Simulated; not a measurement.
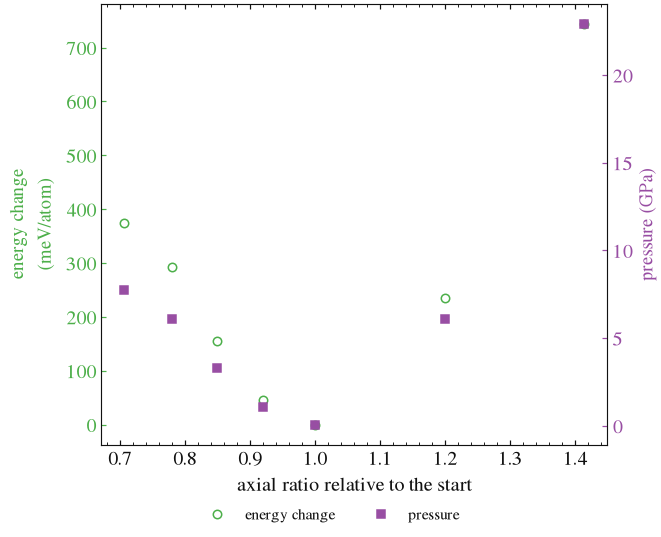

The plot gives the computed energy change and pressure against relative axial ratio for Rh, space group Fm-3m (No. 225).

The given structure:
```
CELL_PARAMETERS angstrom
0.00000 1.89995 1.89995
1.89995 0.00000 1.89995
1.89995 1.89995 0.00000
ATOMIC_POSITIONS crystal
Rh 0.00000 0.00000 0.00000
```

Method: deformation of a crystal at fixed volume, lengths along the axis scaled against those across it, fractional coordinates fixed, by plane-wave density functional theory with PAW datasets, free energies less that of the undisturbed cell, pressure positive in compression; scalar-relativistic. Level: r2SCAN, no spin polarisation.

wave cutoff 500 eV; k mesh 30×30×30; occupations Gaussian; smearing width 0.15 eV; k shift (0, 0, 0) (mesh steps); start relaxed; path tetragonal; axis direction (0, 0, 1) (Cartesian unit vector).

The point at relative axial ratio 1.300 is left out of the plot. What does the calculation give there?

| axial ratio relative to the start | energy change (meV/atom) | pressure (GPa) |
| --- | --- | --- |
| 1.300 | 450 | 12.7 |

Cost: 8 of the runs behind this (r2SCAN single point) took 25 to 91 s of wall time each (median 74 s), on one thread of Intel Xeon at 2.5 GHz (Skylake/Cascade Lake). Launch command: `dft run input.yaml --threads 1 --pin off --max-ram 2560MiB --backend cpu --events-out ev --progress --plain --runs-dir out`. The hosts were shared with other jobs. The program was a development build.
